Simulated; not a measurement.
The calculation's input:

```
crystal:
  lattice:
    - [-1.604761016, -2.7795276138, 0.0]
    - [1.604761016, -2.7795276138, 0.0]
    - [0.0, 0.0, 10.4819366247]
  atoms:
    - { symbol: Mg, position: [0.0, 0.0, 0.0] }
    - { symbol: Mg, position: [0.3333333333, 0.3333333333, 0.3333333333] }
    - { symbol: Mg, position: [0.6666666667, 0.6666666667, 0.6666666667] }
    - { symbol: O, position: [1.0, 1.0, 0.428786] }
    - { symbol: O, position: [0.3333333333, 0.3333333333, 0.7621193333] }
    - { symbol: O, position: [0.6666666667, 0.6666666667, 0.0954526667] }
    - { symbol: O, position: [1.0, 1.0, 0.571214] }
    - { symbol: O, position: [0.3333333333, 0.3333333333, 0.9045473333] }
    - { symbol: O, position: [0.6666666667, 0.6666666667, 0.2378806667] }
basis:
  ecutwfc: 420
kpoints:
  mp_grid: { grid: [10, 10, 3] }
hamiltonian:
  xc: pbesol
scf:
  occupations: { method: gaussian, width: 0.05 }
output:
  forces: true
  stress: true
  eigenvalues: true
  write_density: true
  write_potential: true
  elf: true
  volumetric_format: npy
```

Command:

```sh
dft run input.yaml --threads 2 --pin off --max-ram 5120MiB --backend cpu --events-out ev --progress --plain --runs-dir out
```

Below, planes, directions and counts refer to the conventional cell (a = 3.21 Å, b = 3.21 Å, c = 10.48 Å, α = 90.00°, β = 90.00°, γ = 120.00°).

Space group R-3m; a cell that goes back to a database of computed crystals (as listed there, or changed since), not necessarily the ambient phase; not relaxed (largest force 0.3 eV/Å); computed pressure about −5 GPa in this cell.

Method: DFT PBEsol, scalar-relativistic, plane waves, PAW.

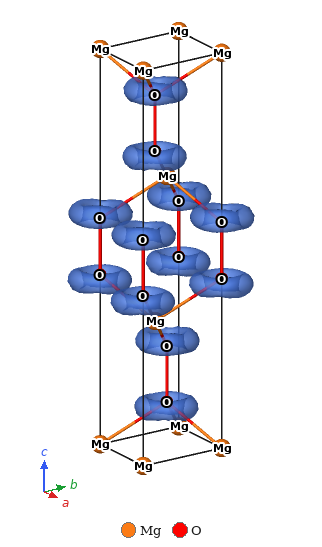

MgO$_{2}$. Isosurface of the electron localisation function at 0.85 (blue), seen at an oblique angle. Core shells and regions of very low density are left out. Sticks mark near contacts.

In a PAW calculation such maps are meaningful between the atoms, not at the nuclei.

Describe the localisation domains.

Answer. The ELF exceeds this value in six regions wrapped around O (the valence shell of each), counted in one cell of 9 atoms. Regions shared between cells count once. Along the contacts the grid gives the following. O–O (1.49 Å): the ELF peaks at about 0.70 between the atoms. Mg–O (2.11 Å): the ELF peaks at about 0.90 in the valence shell of O, 0.6 Å from its nucleus, and is about 0.35 at the midpoint: an ionic contact with no shared pair.

Cost: a run of the PBEsol single point behind this (9 atoms in its input) took 2.9 s (wall time) on 2 threads of virtual AMD Turin (Zen 5), with a peak memory of 0.44 GiB. The host was shared, and the program was a development build.
